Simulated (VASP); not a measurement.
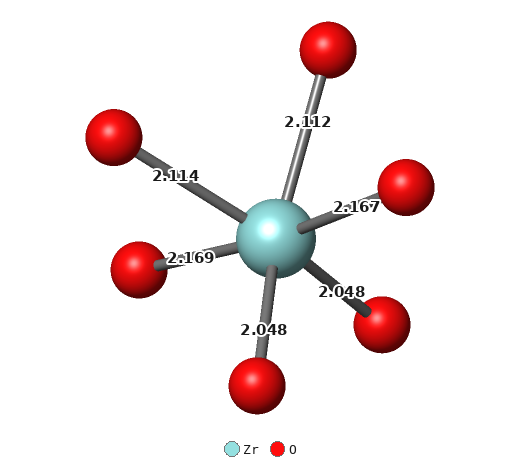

The surroundings of site Zr2 (at 0.683, 0.817, 0.500) in ZrO$_{2}$, with bond lengths in Å.

Origin of the cell: a cell listed in the Materials Project, as set up for an electronic-structure calculation.

```
Zr O
1.0
     5.42060    0.00000    0.00000
    -1.93807    5.06841    0.00000
    -1.70992   -2.48582    4.88659
Zr O
3 6
Cartesian
  2.7103 0.0000 0.0000
  1.2618 2.8994 2.4417
  0.5109 -0.3168 2.4449
  -0.2266 3.6168 1.1261
  4.1879 -0.5494 1.3953
  0.0888 1.3992 3.4798
  -2.4152 3.1320 3.4912
  1.6838 1.1833 1.4068
  1.9992 -1.0342 3.7605
```

Bond valence s = exp((R0 − d)/b), R0 fitted to published crystal structures with b = 0.37 Å; R0 in Å: Zr4+–O 1.933.

Q: Calculate the bond-valence sum of Zr2 from the bonds drawn.

A: 2 × 0.733 + 1 × 0.616 + 1 × 0.613 + 1 × 0.531 + 1 × 0.528 = 3.76 v.u., against a formal valence of 4: underbonded (bonds long for this ion) by 0.24.

Q: And over the whole structure?

A:
| site | x, y, z | formal valence | bond-valence sum | difference |
| --- | --- | --- | --- | --- |
| Zr1 | 0.500, 0.000, 0.000 | +4 | 3.84 | -0.16 |
| Zr2 | 0.683, 0.817, 0.500 | +4 | 3.79 | -0.21 |
| O1 | 0.326, 0.827, 0.230 | −2 | 1.90 | -0.10 |
| O2 | 0.874, 0.032, 0.286 | −2 | 1.91 | -0.09 |
| O3 | 0.465, 0.625, 0.712 | −2 | 1.91 | -0.09 |

These sums include all anions within 5 Å. The global instability index (root mean square of the differences over all atoms) is 0.14 v.u.: moderate strain, common in real structures. The cell was not relaxed for this table, and a volume that is off by a few per cent shifts all sums together.

Run time: the PBE single point behind this (9 atoms in its input) took 7.7 min on one MPI rank of AMD EPYC 9R45 (Zen 5). Launch command: `mpirun -np 1 vasp_std > vasp.out`. The host was shared with other jobs, which can slow a run.
